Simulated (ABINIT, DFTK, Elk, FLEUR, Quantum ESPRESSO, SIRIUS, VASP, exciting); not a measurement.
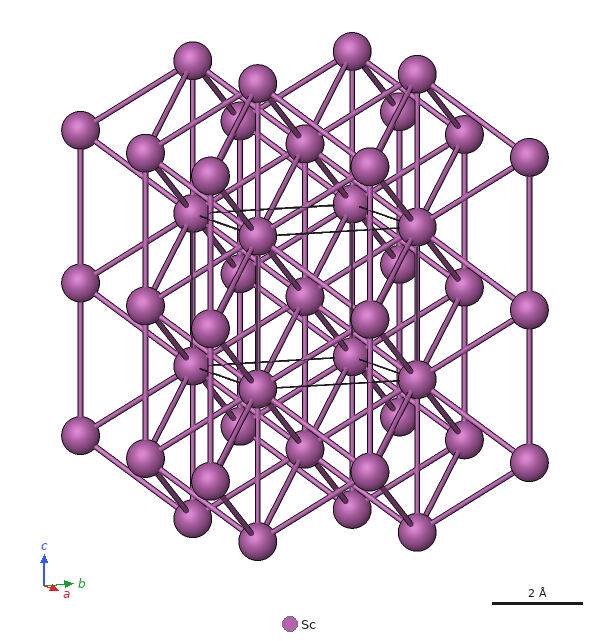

Sc, space group I4/mmm (No. 139), a = 3.834 Å, b = 3.834 Å, c = 3.435 Å, α = 90.00°, β = 90.00°, γ = 90.00° (25.25 Å³/atom). An orthographic ball-and-stick view of the structure, slightly off an axis. Thin lines show the conventional unit cell, with boundary atoms drawn in all their periodic places. Periodic images bonded to atoms of the box are shown as well. The cell is a structure listed in the Materials Project. This isn't the form of Sc at room conditions, which is hcp.

The cell was scaled uniformly, at fixed shape and fractional positions, in eight programs or potential sets. Alike in all runs: functional PBE; k mesh 10 × 10 × 10 on the run's cell of 1 atom; occupations fermi-dirac, width 0.05 eV; no spin polarisation; no spin-orbit coupling.

Energies from exciting (all-electron):

```tsv
volume (Å³/atom)	E − E(lowest point) (meV/atom)
23.738	8.76
24.748	0.00
25.253	0.77
25.758	4.68
26.264	11.52
26.769	20.89
```

**What equilibrium volume and bulk modulus do these points give?**

V0 = 24.87 Å³/atom, B0 = 51.6 GPa and B0′ = 3.0. V0 lies 1.5 % below the volume of the cell as given.

The same fit in all programs:

| program | V0 (Å³/atom) | B0 (GPa) | B0′ |
| --- | --- | --- | --- |
| exciting (all-electron) | 24.87 | 51.6 | 3.0 |
| FLEUR (all-electron) | 24.86 | 51.8 | 3.1 |
| VASP (PBE potentials, release 64 Sc_sv) | 24.91 | 51.7 | 3.1 |
| ABINIT (JTH PAW PBE v2.0) | 24.85 | 52.0 | 3.1 |
| SIRIUS (PseudoDojo 0.4.1 standard) | ? | ? | ? |
| Elk (all-electron) | 24.86 | 51.7 | 3.0 |
| Quantum ESPRESSO (SSSP 1.3 efficiency) | 24.89 | 51.7 | 3.0 |
| DFTK (PseudoDojo 0.4.1 standard) | 24.87 | 51.7 | 3.0 |

**Estimate the row of SIRIUS (PseudoDojo 0.4.1 standard).**

V0 = 24.88 Å³/atom, B0 = 51.7 GPa and B0′ = 3.1. The other rows span 24.85 to 24.91 Å³/atom and 51.6 to 52.0 GPa.

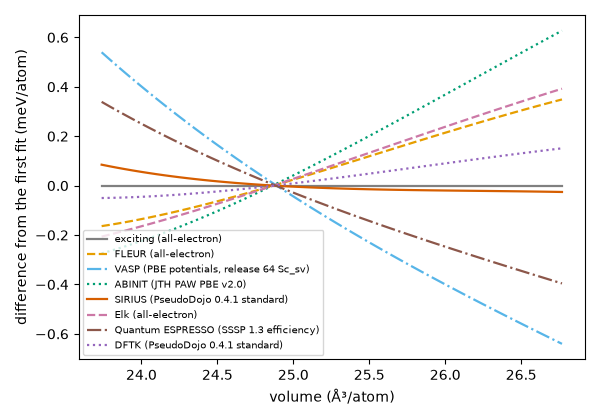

Each fitted curve, counted from its own minimum, less that of exciting (all-electron). With one functional throughout, the spread comes from potentials, basis sets and numerical settings; B0′ is uncertain by a few tenths over so narrow a range.

Caveat: the cell was scaled at fixed shape and fractional positions, which overstates the stiffness of a crystal with free parameters, most of all of layers and chains.

Wall times, where recorded: PBE equation of state in Quantum ESPRESSO, 99 s on one thread. The hosts were shared with other jobs, which can slow a run. Quantum ESPRESSO was version 7.5.
